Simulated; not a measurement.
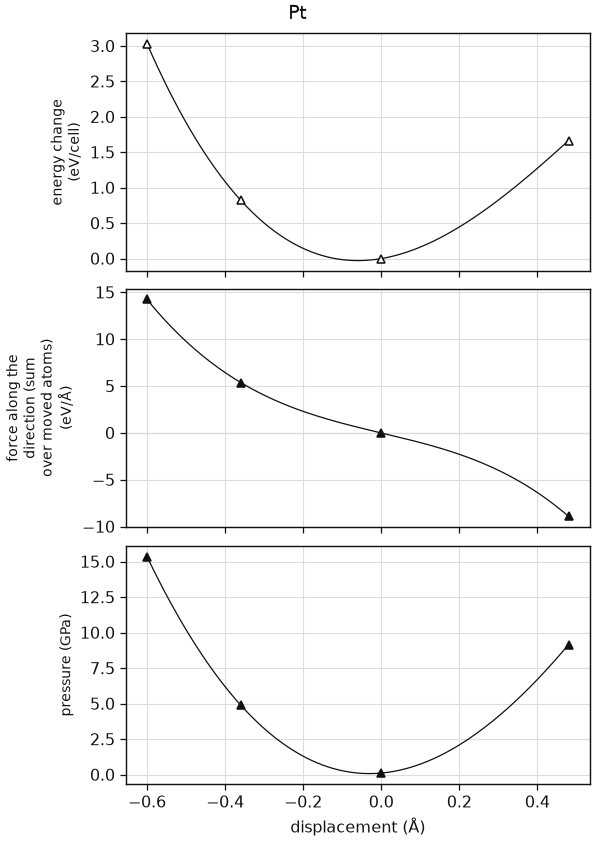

Plotted: energy change, force along the direction (sum over moved atoms) and pressure against displacement for Pt, space group Im-3m (No. 229).

Starting cell:
```
CELL_PARAMETERS angstrom
3.12094 3.12094 3.12094
-3.12094 3.12094 -3.12094
-3.12094 -3.12094 3.12094
ATOMIC_POSITIONS crystal
Pt 0.00000 0.50000 0.50000
Pt 0.00000 0.50000 0.00000
Pt 0.00000 0.00000 0.50000
Pt 0.00000 0.00000 0.00000
Pt 0.50000 0.50000 0.50000
Pt 0.50000 0.50000 0.00000
Pt 0.50000 0.00000 0.50000
Pt 0.50000 0.00000 0.00000
```

Calculation: one atom of a crystal moved along a line, all else fixed, by plane-wave density functional theory with PAW datasets, free energies less that of the undisturbed cell, pressure positive in compression; scalar-relativistic. Level: PBEsol, no spin polarisation.

wave cutoff 420 eV; k mesh 14×14×14; occupations Gaussian; smearing width 0.15 eV; k shift (0, 0, 0) (mesh steps); start relaxed; moved atom 1; direction (0.5774, 0.5774, −0.5774) (Cartesian unit vector).

Is the starting structure at a minimum along this coordinate?

Yes: the energy rises on both sides of the starting structure, which is therefore a minimum along this path.

How does the force along the direction (sum over moved atoms) vary with displacement?

It falls from 14.2 eV/Å at displacement −0.60 Å to −8.9 eV/Å at 0.48 Å, and changes sign near 0.00 Å.

Timing: 4 of the runs behind this (PBEsol single point; inputs of 8 atoms) needed 70 s to 5.9 min of wall time each, on one thread of Arm Neoverse V1. Launch command: `dft run input.yaml --threads 1 --pin off --max-ram 2560MiB --backend cpu --events-out ev --progress --plain --runs-dir out`. The hosts were shared, so the times are rough. The program was a development build.
